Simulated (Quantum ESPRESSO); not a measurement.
## Single-point calculation, with input and output: AlNi (part 2 of 2)

The same run, continued: AlNi (Pm-3m, 2 atoms in the cell); Kohn-Sham DFT of a periodic cell, PBEsol, PseudoDojo 0.4.1 SR PBEsol standard, spin-polarised (Quantum ESPRESSO 7.5); cutoff 1333.36 eV, 9×9×9 k-mesh, fermi-dirac of 0.05 eV, collinear spins. The structure derives from an entry of the Crystallography Open Database. The volume is scaled by 1.02.

Geometry of the input (Å; fractional positions):
```
2.9001  0.0000  0.0000
0.0000  2.9001  0.0000
0.0000  0.0000  2.9001
Ni 0.5000  0.5000  0.5000
Al 0.0000  0.0000  0.0000
```

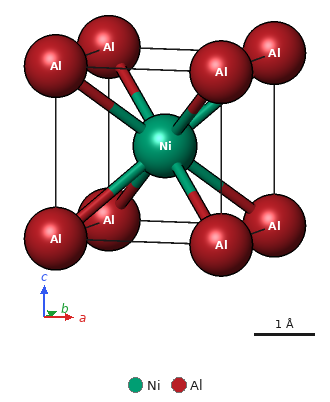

Fig. 1: The structure (ball-and-stick view of the cell of the calculation, seen slightly off an axis). An atom can appear more than once, as a periodic image.

### Log, continued
```
          k = 0.0000 0.4444 0.4444 (  2696 PWs)   bands (ev):

   -89.3274 -49.8719 -49.8719 -49.8500   8.2775   9.9044  10.8213  11.1560
    11.6709  11.6801  12.8056  15.3842  16.4237  25.4984  27.7726  28.0553
    28.7113  28.9152  30.4639  31.6104

          k = 0.1111 0.1111 0.1111 (  2695 PWs)   bands (ev):

   -89.3294 -49.8554 -49.8553 -49.8553   3.3514  10.5917  10.5917  11.9537
    12.0181  12.0181  17.4752  17.4752  18.4320  24.3970  24.3970  29.0231
    30.2273  30.2273  30.8638  36.7554

          k = 0.1111 0.1111 0.2222 (  2703 PWs)   bands (ev):

   -89.3291 -49.8616 -49.8549 -49.8548   4.0056  10.4280  10.7252  11.7562
    11.7723  12.0395  15.3108  18.1461  18.9410  24.3952  26.4815  27.8595
    28.0500  30.4471  31.3884  34.5741

          k = 0.1111 0.1111 0.3333 (  2697 PWs)   bands (ev):

   -89.3286 -49.8687 -49.8543 -49.8542   5.0650   9.6113  10.8974  11.5083
    11.6654  12.0767  13.7305  19.1210  20.0232  23.7030  25.4546  26.7359
    28.1406  31.0817  32.5003  33.3150

          k = 0.1111 0.1111 0.4444 (  2704 PWs)   bands (ev):

   -89.3283 -49.8734 -49.8539 -49.8539   6.4657   8.1192  11.0542  11.3079
    11.6643  12.1014  13.1087  20.2243  21.4723  22.3684  23.3292  26.7700
    29.3368  31.1370  31.2197  32.4770

          k = 0.1111 0.2222 0.2222 (  2697 PWs)   bands (ev):

   -89.3287 -49.8612 -49.8610 -49.8543   4.6429  10.6015  10.6111  11.5485
    11.7648  11.8631  15.3981  16.5434  19.3025  24.1676  26.7323  27.4297
    28.3605  29.2559  32.2887  34.8114

          k = 0.1111 0.2222 0.3333 (  2705 PWs)   bands (ev):

   -89.3282 -49.8682 -49.8605 -49.8538   5.6676   9.9010  10.8206  11.4185
    11.6989  11.8800  13.9876  17.1255  20.2789  22.1305  25.4958  27.4029
    28.7002  30.7092  33.1514  34.6309

          k = 0.1111 0.2222 0.4444 (  2699 PWs)   bands (ev):

   -89.3280 -49.8728 -49.8601 -49.8534   6.9897   8.6007  10.9971  11.2522
    11.8139  11.9074  13.1471  18.3734  20.0211  21.7502  23.5348  27.9441
    29.4845  31.1993  32.5112  34.2268

          k = 0.1111 0.3333 0.3333 (  2691 PWs)   bands (ev):

   -89.3278 -49.8676 -49.8674 -49.8532   6.6139  10.0369  10.5995  11.3798
    11.7352  11.8138  13.8847  15.9025  19.7697  21.3492  26.3073  26.5614
    28.1012  32.9799  33.2141  33.7631

          k = 0.1111 0.3333 0.4444 (  2695 PWs)   bands (ev):

   -89.3275 -49.8721 -49.8671 -49.8528   7.7362   9.3167  10.7441  11.2601
    11.8145  11.9561  13.1389  16.4547  17.9080  22.5409  24.5452  27.1893
    29.2081  31.0505  32.6293  34.2387

          k = 0.1111 0.4444 0.4444 (  2696 PWs)   bands (ev):

   -89.3273 -49.8717 -49.8716 -49.8525   8.4012  10.0052  10.5411  11.0008
    12.0450  12.0459  12.8980  15.4466  16.4977  23.5850  25.5701  25.6445
    29.1810  30.6899  32.4494  33.0108

          k = 0.2222 0.2222 0.2222 (  2701 PWs)   bands (ev):

   -89.3283 -49.8607 -49.8605 -49.8605   5.2608  10.6696  10.6696  11.5176
    11.6454  11.6454  16.1102  16.1102  17.7568  24.7771  24.7771  26.0306
    29.5564  29.5564  33.0194  35.8152

          k = 0.2222 0.2222 0.3333 (  2698 PWs)   bands (ev):

   -89.3279 -49.8676 -49.8600 -49.8599   6.2440  10.1467  10.7086  11.4759
    11.6013  11.7893  14.4311  17.1660  18.3251  22.3513  23.2007  26.1636
    30.2182  31.4194  32.8311  36.2691

          k = 0.2222 0.2222 0.4444 (  2692 PWs)   bands (ev):

   -89.3276 -49.8722 -49.8596 -49.8595   7.4701   9.0462  10.7090  11.4099
    11.6980  12.1376  13.2862  18.5280  19.5176  20.2964  21.2143  26.9379
    30.7843  30.8775  33.6650  35.2040

          k = 0.2222 0.3333 0.3333 (  2703 PWs)   bands (ev):

   -89.3274 -49.8670 -49.8669 -49.8593   7.1339  10.2686  10.4060  11.4179
    11.7838  11.8612  14.5779  16.0845  18.7841  20.3424  23.4526  24.0962
    29.9140  31.8384  34.2364  37.1099

          k = 0.2222 0.3333 0.4444 (  2685 PWs)   bands (ev):

   -89.3272 -49.8715 -49.8665 -49.8590   8.1416   9.6344  10.4039  11.3887
    11.8693  12.4069  13.4841  16.8089  18.3487  19.9634  21.7974  24.7404
    28.2866  32.6607  35.9986  36.1676

          k = 0.2222 0.4444 0.4444 (  2690 PWs)   bands (ev):

   -89.3269 -49.8711 -49.8711 -49.8586   8.7362  10.0330  10.1605  11.2427
    12.4398  12.6818  13.4192  15.6301  16.7397  21.0639  22.7320  23.0429
    26.3943  33.8357  36.4359  36.6830

          k = 0.3333 0.3333 0.3333 (  2692 PWs)   bands (ev):

   -89.3270 -49.8664 -49.8663 -49.8663   7.9020  10.2220  10.2220  11.8071
    11.9148  11.9148  15.6261  15.6261  17.4740  20.9898  20.9898  22.0840
    27.5422  34.9642  34.9642  39.4314

          k = 0.3333 0.3333 0.4444 (  2690 PWs)   bands (ev):

   -89.3267 -49.8709 -49.8660 -49.8659   8.6892   9.8482  10.1159  11.9239
    11.9494  12.7714  14.0799  16.9457  17.9547  18.9675  19.8873  22.4790
    25.6950  35.6692  37.3149  39.8227

          k = 0.3333 0.4444 0.4444 (  2695 PWs)   bands (ev):

   -89.3264 -49.8705 -49.8705 -49.8655   9.1678   9.8806   9.8858  11.9874
    12.5539  13.4173  14.4578  15.8786  17.1333  19.0053  20.3139  20.8270
    23.7631  37.1571  39.2951  40.5927

          k = 0.4444 0.4444 0.4444 (  2686 PWs)   bands (ev):

   -89.3262 -49.8701 -49.8700 -49.8700   9.5095   9.7452   9.7452  12.5866
    12.5866  14.4234  15.6326  15.6326  17.1520  18.4757  18.4757  19.3129
    21.9340  39.7825  39.7825  43.4845

 ------ SPIN DOWN ----------

          k = 0.0000 0.0000 0.0000 (  2721 PWs)   bands (ev):

   -89.3299 -49.8532 -49.8532 -49.8532   2.6841  10.5328  10.5328  12.1830
    12.1830  12.1830  19.0809  19.0809  19.0809  21.7746  21.7746  27.0169
    34.3014  34.3014  34.3014  36.8144

          k = 0.0000 0.0000 0.1111 (  2689 PWs)   bands (ev):

   -89.3297 -49.8557 -49.8530 -49.8530   2.9081  10.5086  10.5836  12.0894
    12.0894  12.1930  17.2597  19.3745  19.3745  21.7913  23.3275  27.8479
    32.3105  32.3105  34.3269  34.3610

          k = 0.0000 0.0000 0.2222 (  2697 PWs)   bands (ev):

   -89.3293 -49.8620 -49.8525 -49.8525   3.5723  10.2799  10.7157  11.8702
    11.8702  12.2183  14.9439  20.1974  20.1974  21.8389  24.8516  29.6281
    29.6281  30.4117  31.8655  33.4659

          k = 0.0000 0.0000 0.3333 (  2717 PWs)   bands (ev):

   -89.3289 -49.8692 -49.8520 -49.8520   4.6513   9.3789  10.8722  11.6457
    11.6457  12.2473  13.5232  21.4371  21.4371  21.9047  26.0127  27.1692
    27.1692  30.0694  31.0456  34.1447

          k = 0.0000 0.0000 0.4444 (  2718 PWs)   bands (ev):

   -89.3286 -49.8738 -49.8516 -49.8516   6.0917   7.7831  10.9782  11.5105
    11.5105  12.2664  13.0834  21.9568  22.9779  22.9779  25.0334  25.0334
    27.2580  29.1186  29.1488  34.5389

          k = 0.0000 0.1111 0.1111 (  2686 PWs)   bands (ev):

   -89.3296 -49.8556 -49.8555 -49.8528   3.1306  10.5415  10.5903  11.9822
    12.0796  12.1231  17.2297  17.8153  19.6632  22.5749  24.3514  28.4818
    30.2564  32.4096  32.4372  34.5205

          k = 0.0000 0.1111 0.2222 (  2713 PWs)   bands (ev):

   -89.3292 -49.8618 -49.8550 -49.8524   3.7898  10.3572  10.7128  11.7492
    11.8821  12.1355  15.1195  18.2682  20.4745  22.8333  26.0695  27.6897
    29.7740  30.6805  32.4928  32.7383

          k = 0.0000 0.1111 0.3333 (  2699 PWs)   bands (ev):

   -89.3288 -49.8689 -49.8544 -49.8518   4.8593   9.4969  10.8851  11.5649
    11.6628  12.1671  13.6163  19.2679  21.7015  22.8283  25.6517  27.3353
    27.3541  30.5404  32.7849  33.1565

          k = 0.0000 0.1111 0.4444 (  2711 PWs)   bands (ev):

   -89.3285 -49.8736 -49.8541 -49.8514   6.2808   7.9519  11.0173  11.4567
    11.5299  12.1883  13.0903  20.4483  22.1400  23.2474  24.7610  25.1977
    28.4706  29.3477  31.2543  33.4827

          k = 0.0000 0.2222 0.2222 (  2698 PWs)   bands (ev):

   -89.3288 -49.8614 -49.8611 -49.8519   4.4330  10.5256  10.5843  11.5245
    11.8806  11.9705  15.1338  16.4444  21.2554  22.9862  25.5214  28.5356
    29.9316  30.5163  31.6129  31.9349

          k = 0.0000 0.2222 0.3333 (  2693 PWs)   bands (ev):

   -89.3284 -49.8684 -49.8606 -49.8513   5.4696   9.7956  10.8311  11.4270
    11.7056  11.9755  13.8086  16.9770  21.6667  22.4391  25.0381  27.8144
    29.7321  30.9508  31.0696  33.3467

          k = 0.0000 0.2222 0.4444 (  2693 PWs)   bands (ev):

   -89.3281 -49.8730 -49.8603 -49.8509   6.8183   8.4403  11.0811  11.3350
    11.5795  11.9999  13.0956  18.2063  19.8319  23.9453  25.3820  25.7475
    28.9745  31.5571  31.5651  34.7020

          k = 0.0000 0.3333 0.3333 (  2682 PWs)   bands (ev):

   -89.3279 -49.8678 -49.8676 -49.8507   6.4321   9.9181  10.6885  11.3907
    11.7331  11.7952  13.6332  15.8203  19.5789  23.5271  25.6596  28.1727
    29.2923  29.8538  32.2898  33.5910

          k = 0.0000 0.3333 0.4444 (  2691 PWs)   bands (ev):

   -89.3277 -49.8723 -49.8673 -49.8504   7.5888   9.1768  10.9635  11.2970
    11.6366  11.8000  13.0312  16.3268  17.7518  24.7938  26.4663  26.8016
    29.0057  29.7792  32.0228  33.8588

          k = 0.0000 0.4444 0.4444 (  2696 PWs)   bands (ev):

   -89.3274 -49.8719 -49.8718 -49.8500   8.2775   9.9044  10.8213  11.1561
    11.6709  11.6801  12.8057  15.3842  16.4238  25.4985  27.7726  28.0553
    28.7113  28.9152  30.4639  31.6104

          k = 0.1111 0.1111 0.1111 (  2695 PWs)   bands (ev):

   -89.3294 -49.8554 -49.8553 -49.8553   3.3515  10.5917  10.5917  11.9537
    12.0181  12.0181  17.4752  17.4752  18.4321  24.3971  24.3971  29.0231
    30.2273  30.2273  30.8639  36.7555

          k = 0.1111 0.1111 0.2222 (  2703 PWs)   bands (ev):

   -89.3290 -49.8616 -49.8549 -49.8548   4.0056  10.4280  10.7252  11.7562
    11.7723  12.0395  15.3108  18.1462  18.9411  24.3953  26.4815  27.8595
    28.0500  30.4472  31.3885  34.5741

          k = 0.1111 0.1111 0.3333 (  2697 PWs)   bands (ev):

   -89.3286 -49.8687 -49.8543 -49.8542   5.0650   9.6113  10.8974  11.5083
    11.6654  12.0767  13.7305  19.1211  20.0233  23.7031  25.4547  26.7360
    28.1407  31.0817  32.5003  33.3150

          k = 0.1111 0.1111 0.4444 (  2704 PWs)   bands (ev):

   -89.3283 -49.8734 -49.8539 -49.8539   6.4658   8.1192  11.0543  11.3079
    11.6643  12.1014  13.1087  20.2244  21.4724  22.3684  23.3293  26.7700
    29.3369  31.1371  31.2197  32.4771

          k = 0.1111 0.2222 0.2222 (  2697 PWs)   bands (ev):

   -89.3287 -49.8612 -49.8609 -49.8543   4.6430  10.6016  10.6111  11.5485
    11.7648  11.8631  15.3982  16.5434  19.3026  24.1677  26.7323  27.4297
    28.3605  29.2560  32.2887  34.8115

          k = 0.1111 0.2222 0.3333 (  2705 PWs)   bands (ev):

   -89.3282 -49.8681 -49.8604 -49.8537   5.6676   9.9010  10.8206  11.4185
    11.6989  11.8800  13.9876  17.1255  20.2790  22.1305  25.4959  27.4030
    28.7003  30.7092  33.1514  34.6310

          k = 0.1111 0.2222 0.4444 (  2699 PWs)   bands (ev):

   -89.3279 -49.8728 -49.8600 -49.8534   6.9897   8.6007  10.9971  11.2522
    11.8139  11.9074  13.1471  18.3735  20.0212  21.7502  23.5349  27.9442
    29.4845  31.1993  32.5113  34.2268

          k = 0.1111 0.3333 0.3333 (  2691 PWs)   bands (ev):

   -89.3278 -49.8676 -49.8674 -49.8532   6.6139  10.0369  10.5996  11.3798
    11.7353  11.8138  13.8848  15.9025  19.7697  21.3493  26.3074  26.5615
    28.1012  32.9800  33.2141  33.7631

          k = 0.1111 0.3333 0.4444 (  2695 PWs)   bands (ev):

   -89.3275 -49.8721 -49.8671 -49.8528   7.7362   9.3167  10.7441  11.2601
    11.8145  11.9561  13.1390  16.4548  17.9081  22.5410  24.5452  27.1893
    29.2081  31.0505  32.6293  34.2388

          k = 0.1111 0.4444 0.4444 (  2696 PWs)   bands (ev):

   -89.3272 -49.8716 -49.8716 -49.8524   8.4012  10.0053  10.5411  11.0008
    12.0450  12.0460  12.8980  15.4466  16.4977  23.5850  25.5702  25.6446
    29.1810  30.6899  32.4495  33.0108

          k = 0.2222 0.2222 0.2222 (  2701 PWs)   bands (ev):

   -89.3283 -49.8607 -49.8604 -49.8604   5.2609  10.6696  10.6696  11.5176
    11.6454  11.6454  16.1102  16.1102  17.7568  24.7771  24.7771  26.0306
    29.5565  29.5565  33.0194  35.8153

          k = 0.2222 0.2222 0.3333 (  2698 PWs)   bands (ev):

   -89.3278 -49.8676 -49.8600 -49.8598   6.2441  10.1467  10.7086  11.4759
    11.6013  11.7893  14.4311  17.1660  18.3252  22.3514  23.2008  26.1636
    30.2182  31.4194  32.8311  36.2692

          k = 0.2222 0.2222 0.4444 (  2692 PWs)   bands (ev):

   -89.3276 -49.8722 -49.8596 -49.8595   7.4701   9.0463  10.7090  11.4099
    11.6980  12.1376  13.2863  18.5281  19.5176  20.2965  21.2143  26.9380
    30.7843  30.8776  33.6651  35.2040

          k = 0.2222 0.3333 0.3333 (  2703 PWs)   bands (ev):

   -89.3274 -49.8670 -49.8669 -49.8593   7.1340  10.2686  10.4060  11.4179
    11.7839  11.8612  14.5779  16.0845  18.7842  20.3424  23.4526  24.0963
    29.9141  31.8385  34.2365  37.1099

          k = 0.2222 0.3333 0.4444 (  2685 PWs)   bands (ev):

   -89.3271 -49.8715 -49.8665 -49.8589   8.1417   9.6344  10.4039  11.3888
    11.8694  12.4069  13.4841  16.8089  18.3487  19.9634  21.7974  24.7404
    28.2866  32.6607  35.9986  36.1677

          k = 0.2222 0.4444 0.4444 (  2690 PWs)   bands (ev):

   -89.3269 -49.8711 -49.8711 -49.8585   8.7362  10.0331  10.1605  11.2427
    12.4398  12.6818  13.4192  15.6302  16.7398  21.0640  22.7320  23.0429
    26.3943  33.8358  36.4358  36.6831

          k = 0.3333 0.3333 0.3333 (  2692 PWs)   bands (ev):

   -89.3270 -49.8664 -49.8663 -49.8663   7.9021  10.2220  10.2220  11.8072
    11.9148  11.9148  15.6261  15.6261  17.4741  20.9899  20.9899  22.0841
    27.5422  34.9643  34.9643  39.4316

          k = 0.3333 0.3333 0.4444 (  2690 PWs)   bands (ev):

   -89.3267 -49.8709 -49.8659 -49.8659   8.6893   9.8482  10.1159  11.9239
    11.9494  12.7714  14.0799  16.9458  17.9548  18.9675  19.8873  22.4790
    25.6950  35.6693  37.3150  39.8227

          k = 0.3333 0.4444 0.4444 (  2695 PWs)   bands (ev):

   -89.3264 -49.8705 -49.8704 -49.8655   9.1678   9.8806   9.8859  11.9874
    12.5539  13.4173  14.4578  15.8786  17.1334  19.0054  20.3140  20.8271
    23.7631  37.1572  39.2952  40.5981

          k = 0.4444 0.4444 0.4444 (  2686 PWs)   bands (ev):

   -89.3261 -49.8700 -49.8700 -49.8700   9.5095   9.7452   9.7452  12.5866
    12.5866  14.4234  15.6326  15.6326  17.1521  18.4757  18.4757  19.3130
    21.9340  39.7826  39.7826  43.4845

     the Fermi energy is    13.6867 ev

!    total energy              =    -340.03962974 Ry
     estimated scf accuracy    <          7.1E-11 Ry
     smearing contrib. (-TS)   =      -0.00050102 Ry
     internal energy E=F+TS    =    -340.03912872 Ry

     The total energy is F=E-TS. E is the sum of the following terms:
     one-electron contribution =    -235.66649000 Ry
     hartree contribution      =     128.58746421 Ry
     xc contribution           =     -44.75536600 Ry
     ewald contribution        =    -188.20473694 Ry

     total magnetization       =     0.00 Bohr mag/cell
     absolute magnetization    =     0.00 Bohr mag/cell

     convergence has been achieved in  13 iterations

     Forces acting on atoms (cartesian axes, Ry/au):

     atom    1 type  1   force =     0.00000000    0.00000000    0.00000000
     atom    2 type  2   force =     0.00000000    0.00000000    0.00000000

     Total force =     0.000000     Total SCF correction =     0.000000

     Computing stress (Cartesian axis) and pressure

          total   stress  (Ry/bohr**3)                   (kbar)     P=      -63.14
  -0.00042924   0.00000000   0.00000000          -63.14        0.00        0.00
   0.00000000  -0.00042924   0.00000000            0.00      -63.14        0.00
   0.00000000   0.00000000  -0.00042924            0.00        0.00      -63.14

=------------------------------------------------------------------------------=
   JOB DONE.
=------------------------------------------------------------------------------=
```

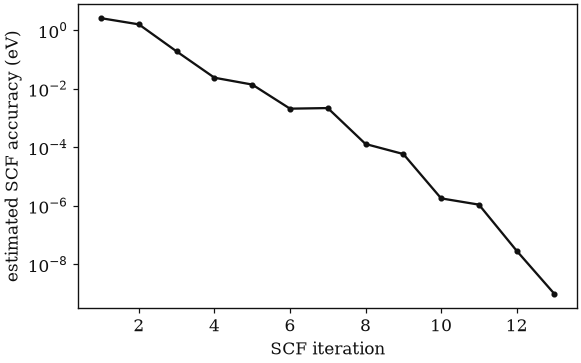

Fig. 2: Convergence of the self-consistent field: estimated SCF accuracy against the iteration. The field takes 13 iterations in all.

The PBEsol single point behind this (2 atoms in its input) took 43 s of wall time on one thread of Intel Xeon at 2.6 GHz (Ice Lake). Launch command: `OMP_NUM_THREADS=1 pw.x -in pw.in > pw.out`. The host was shared, so the time is rough.
